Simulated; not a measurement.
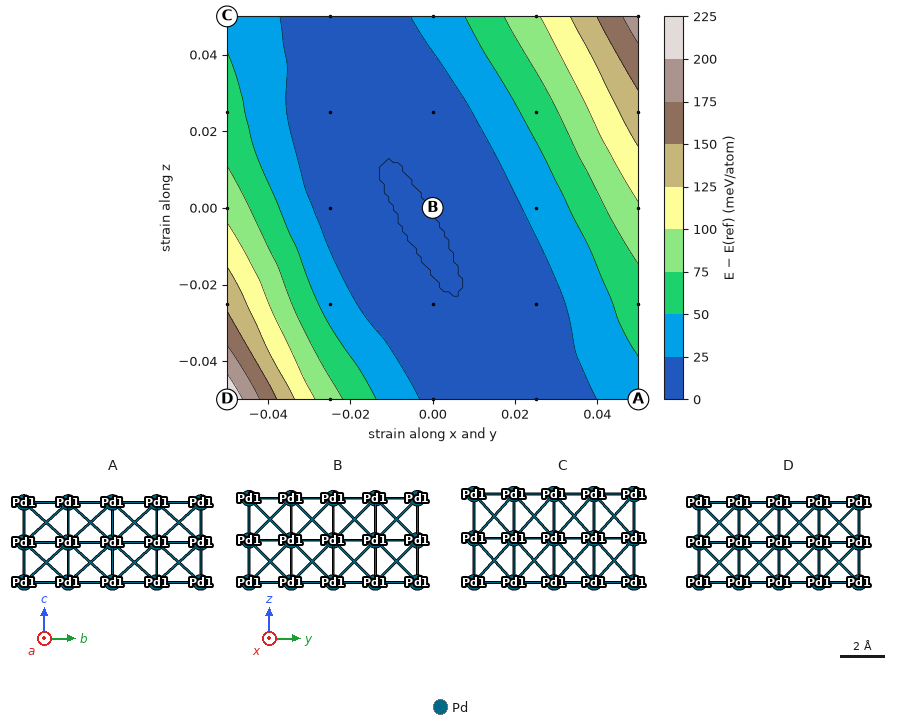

Solid Pd (Fm-3m): the cell is strained equally along x and y and separately along z, with the atoms kept at their fractional coordinates. x, y and z are the Cartesian axes of the input. The map is interpolated between the computed points (dots). The lettered frames are marked on it. Style: ball-and-stick. Shown: the conventional cell (4 times the calculation's cell), repeated 2 × 2 × 1 with one cell outlined, along the a axis. Lengths and directions refer to the drawn axes.

Computed with an electronic-structure code, DFT PBEsol, scalar-relativistic, plane waves, PAW. Settings: plane-wave cutoff 420 eV; k-point mesh 20 × 20 × 20; occupations gaussian; smearing width 0.15 eV; no spin polarisation. Energies (free energies at the smearing named) are counted from the cell as listed in its source, which wasn't relaxed.

> What does the map show?

In pairs of (strain along x and y; strain along z): the lowest computed point lies at (0.000, 0.000) (0.0 meV/atom), the highest at (−0.050, −0.050) (221.8 meV/atom). The valley is tilted: raising the in-plane strain is made harder by raising the strain along z. Over the ranges scanned the energy rises more along the first axis, the in-plane strain. The pressure runs from −20.8 GPa at (0.050, 0.050) to 42.8 GPa at (−0.050, −0.050). The frames lie at A (0.050, −0.050): 38.4 meV/atom, B (0.000, 0.000): 0.0 meV/atom, C (−0.050, 0.050): 43.8 meV/atom, D (−0.050, −0.050): 221.8 meV/atom.

The computed points:

Rows: strain along x and y; columns: strain along z; values in meV/atom.

|  | −0.050 | −0.025 | 0.000 | 0.025 | 0.050 |
| --- | --- | --- | --- | --- | --- |
| −0.050 | 221.8 | 145.9 | 93.1 | 60.0 | 43.8 |
| −0.025 | 85.7 | 41.1 | 15.7 | 6.8 | 11.6 |
| 0.000 | 19.6 | 2.1 | 0.0 | 11.3 | 33.8 |
| 0.025 | 7.8 | 13.4 | 31.2 | 59.5 | 96.8 |
| 0.050 | 38.4 | 63.2 | 97.6 | 140.3 | 189.8 |

Time and hardware: 23 of the runs behind this (PBEsol single point) needed 2 to 7.4 s of wall time each (median 5.2 s), on one thread of Arm Neoverse V1 or Arm Neoverse V2. Launch command: `dft run input.yaml --threads 1 --pin off --max-ram 2560MiB --backend cpu --events-out ev --progress --plain --runs-dir out`. The hosts were shared, and the program was a development build.
